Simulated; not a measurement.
# AlFe₃: what the fields show

The calculation's input:

```
crystal:
  lattice:
    - [0.0, 2.9477587709, 2.9477587709]
    - [2.9477587709, 0.0, 2.9477587709]
    - [2.9477587709, 2.9477587709, 0.0]
  atoms:
    - { symbol: Al, position: [0.0, 0.0, 0.0], spin: -0.13 }
    - { symbol: Fe, position: [0.5, 0.5, 0.5], spin: 2.9 }
    - { symbol: Fe, position: [0.25, 0.25, 0.25], spin: 2.89 }
    - { symbol: Fe, position: [0.75, 0.75, 0.75], spin: 2.89 }
basis:
  ecutwfc: 500
kpoints:
  mp_grid: { grid: [12, 12, 12] }
hamiltonian:
  xc: r2scan
scf:
  occupations: { method: gaussian, width: 0.1 }
output:
  forces: true
  stress: true
  eigenvalues: true
  populations: true
  write_density: true
  write_potential: true
  elf: true
  volumetric_format: npy
magnetization:
  spin_polarized: true
```

Launched as:

```sh
dft run input.yaml --threads 1 --pin off --max-ram 2560MiB --backend cpu --events-out ev --progress --plain --runs-dir out
```

Below, planes, directions and counts refer to the conventional cell (a = 5.90 Å, b = 5.90 Å, c = 5.90 Å, α = 90.00°, β = 90.00°, γ = 90.00°).

Space group Fm-3m; a structure from a database of computed crystals, not necessarily the ambient phase; changed on purpose from its base cell (volume × 1.06); computed pressure about −7 GPa in this cell; spin-polarised.

Theory: DFT r2SCAN, scalar-relativistic, plane waves, PAW.

In a PAW calculation such maps are meaningful between the atoms, not at the nuclei.

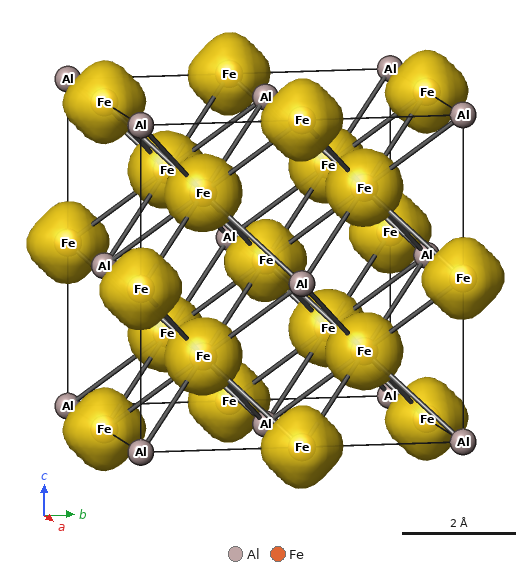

Figure 1. Isosurfaces of the spin density (up minus down) at +0.5 (yellow) and −0.5 e/Å³ (cyan), seen slightly off an axis. Sticks mark near contacts.

Which atoms carry the moments, and with what signs?

The largest spin moments sit on Fe: +2.8 μB (×12) in one cell of 16 atoms, with smaller moments on Al (up to −0.11 μB): parallel moments (a ferromagnetic arrangement) in this solution. The cell of the calculation (4 atoms) carries 7.8 μB of net spin moment. Only one sign reaches the isovalue.

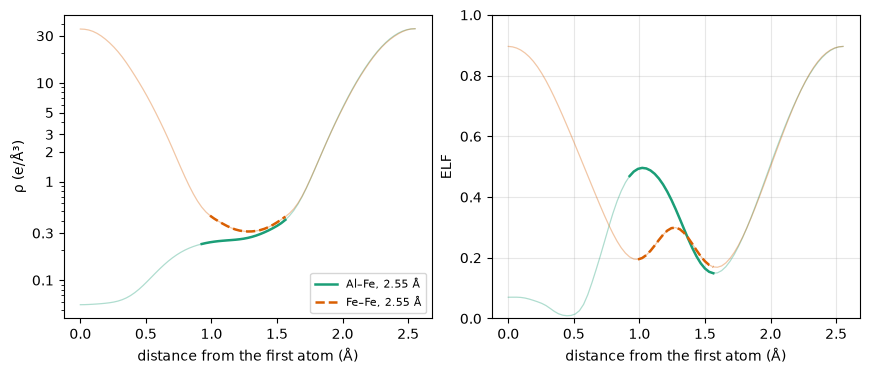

Figure 2. Valence electron density and electron localisation function along straight lines between neighbouring atoms. Thin, pale parts lie inside the atomic spheres.

Compare the contacts.

Al–Fe (2.55 Å): ρ is about 0.27 e/Å³ halfway; the ELF is about 0.35 at the midpoint.
Fe–Fe (2.55 Å): ρ is about 0.31 e/Å³ halfway; the ELF is about 0.30 at the midpoint; no shared electron pair shows on this line.

Does the calculation give a band gap?

It is metallic or semimetallic at this level of theory: no gap opens.

Run time: a run of the r2SCAN single point behind this (4 atoms in its input) took 70 s on one thread of Arm Neoverse V2, with a peak memory of 0.67 GiB. The host was shared with other jobs. The program was a development build.
